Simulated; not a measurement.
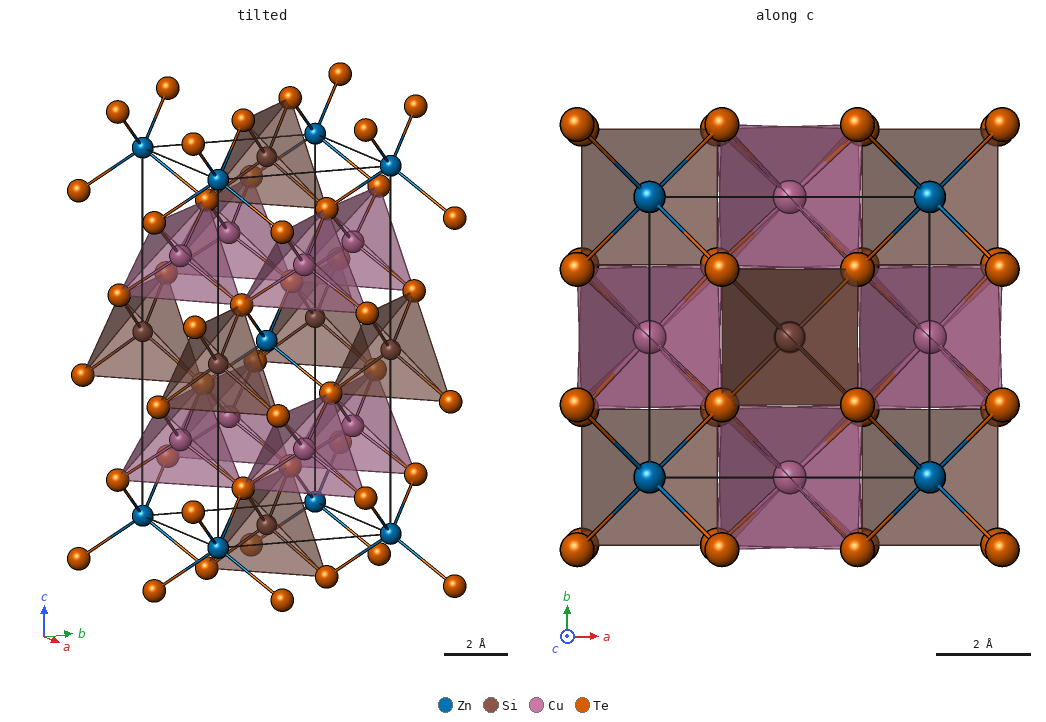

Polyhedral drawing of the structure, looking slightly off an axis and along the c axis. The frame is the conventional unit cell; atoms at its boundary are shown with their periodic copies. Some neighbours outside the box are added.

ZnCu2SiTe4, space group I-42m (No. 121), a = 5.980 Å, b = 5.980 Å, c = 11.900 Å, α = 90.00°, β = 90.00°, γ = 90.00°. Starting structure: a structure listed in the Materials Project. Earlier steps of the study, as a rule a relaxation of our own, may have changed the cell and positions, so they can lie some per cent off the listed ones. The program was used for an electronic-structure calculation on it.

This one geometry was computed with an electronic-structure code (DFT, plane waves, PAW) at five levels of theory: PBE0, PBE, r2SCAN, PBE with spin-orbit coupling and HSE06. It was relaxed beforehand with r2SCAN.

Which level gives the highest pressure at this volume, and what does that say about its equilibrium volume?

Highest: PBE (1.6 GPa) and PBE with spin-orbit coupling (1.7 GPa), which points to the largest equilibrium volume. Lowest, with the smallest volume: PBE0 (0.3 GPa) and r2SCAN (0.0 GPa). Levels within 0.5 GPa of each other can't be told apart.

How does the band gap change with the level of theory?

PBE with spin-orbit coupling: a gap of 0.09 eV, indirect, though the smallest direct gap is only 1 meV larger; PBE: a gap of 0.25 eV, indirect; r2SCAN: a gap of 0.50 eV, indirect; HSE06: a gap of 1.02 eV, indirect; PBE0: a gap of 1.65 eV, indirect.

Collect the results in a table.

| level | cutoff (eV) | k-mesh of the run's cell | gap (eV) | pressure (GPa) |
| --- | --- | --- | --- | --- |
| PBE0 | 420 | 4×4×4 | 1.65 | 0.3 |
| PBE | 420 | 6×6×6 | 0.25 | 1.6 |
| r2SCAN | 500 | 6×6×6 | 0.50 | 0.0 |
| PBE with spin-orbit coupling | 420 | 6×6×6 | 0.09 | 1.7 |
| HSE06 | 420 | 4×4×4 | 1.02 | 0.5 |

Gaps are taken on the k-mesh, the band path or extra points of each run.

Run times: 5 timed runs behind this (inputs of 8 atoms) took 13 s to 3.2 min of wall time each (median 63 s), on 4 threads of Intel Xeon 6975P-C (Granite Rapids). For example: PBE band structure, 13 s; r2SCAN single point, 13 s; HSE06 single point, 3 min; PBE0 single point, 3.2 min. Launch command: `dft run input.yaml --threads 4 --pin off --max-ram 5529MiB --backend cpu --events-out ev --progress --plain --runs-dir out`. The times give a sense of scale, and aren't a controlled comparison. The hosts were shared, so the times are rough. The program was a development build.
